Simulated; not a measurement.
Take the following structure.

```xyz
4
Lattice="4.1495 -0.0173 0.0053 -2.0897 3.6195 -0.0106 0.0088 -0.0152 6.9656" Properties=species:S:1:pos:R:3 pbc="T T T"
Ge    2.0702    1.1927    0.3761
Ge   -0.0039    2.3981    3.8536
Ge    2.0859    1.1655    3.1068
Ge    0.0118    2.3709    6.5844
```

Interpret the file: composition, symmetry and coordination.

The element is germanium. Strictly the space group is C2/c (No. 15, within 0.01 Å). It is a distorted form of a primitive hexagonal structure, space group P6_3/mmc (No. 194) within 0.25 Å: hexagonal diamond (lonsdaleite type). The cell holds four atoms. The Ge atoms are each bonded to four Ge in a distorted tetrahedral arrangement at 2.50 to 2.73 Å. The bonds build a three-dimensional framework.

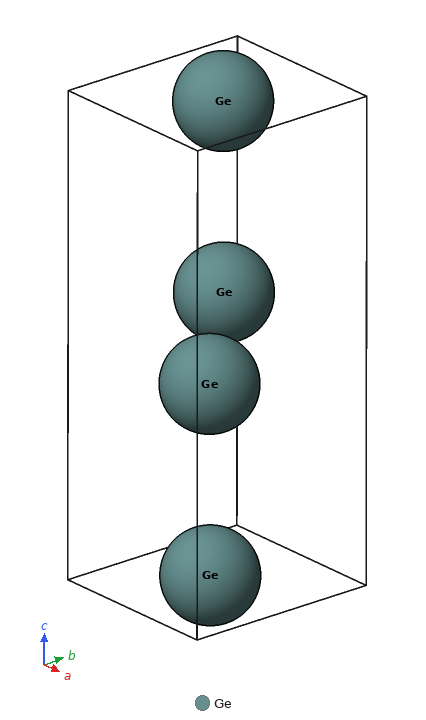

The figure gives a spheres-only picture of the atoms, viewed slightly off an axis. The frame is the unit cell; atoms at its boundary are shown with their periodic copies. Colours: germanium teal.

The starting point was a structure listed in the Materials Project. The cell was then strained or its atoms displaced on purpose. A calculation with the program used it as input.

At this level of theory the cell isn't at rest (force components up to 0.8 eV/Å), so its distances can differ from those at equilibrium, the more so the softer the solid.

The PBE single point behind this (4 atoms in its input) needed 16 s of wall time on one thread (processor not recorded). Launch command: `dft run input.yaml --threads 1 --pin off --max-ram 1331MiB --backend cpu --events-out ev --progress --plain --runs-dir out`. The program was a development build.
